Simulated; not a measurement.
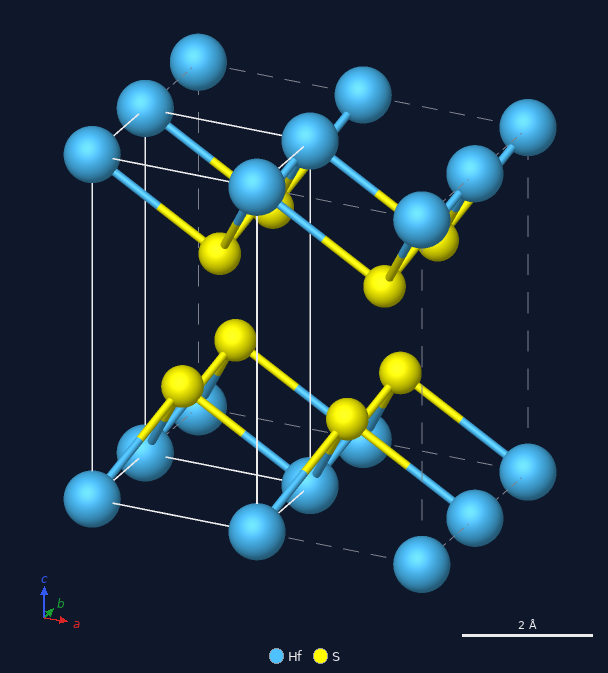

A ball-and-stick rendering, viewed slightly off an axis. One conventional unit cell is drawn solid; the view covers 2×2×1 cells.

HfS2, space group P-3m1 (No. 164), a = 3.50 Å, b = 3.50 Å, c = 5.42 Å, α = 90.00°, β = 90.00°, γ = 120.00°.

Computational set-up: unnamed code, DFT LDA, scalar-relativistic, plane waves, PAW, a plane-wave cutoff of 420 eV, a 12×12×8 mesh of k-points, Gaussian smearing of 0.01 eV, no spin polarisation.

Predict the gap.

A semiconductor at this level, with a gap of 0.10 eV on the k-mesh (the true edges may lie between mesh points, so the gap can be somewhat smaller).

Origin of the cell: a structure listed in the Materials Project. It was relaxed with DFT LDA, scalar-relativistic, plane waves, PAW under a constraint or pressure on the cell, so some stress remains.

At this level of theory the cell isn't at rest (compressed, at 4 GPa), so its distances can differ from those at equilibrium, the more so the softer the solid.

Time and hardware: the LDA cell relaxation behind this (3 atoms in its input) needed 5.7 s of wall time on one thread of AMD EPYC 9R45 (Zen 5), with a peak memory of 0.5 GiB. The host was shared with other jobs. The program was a development build.
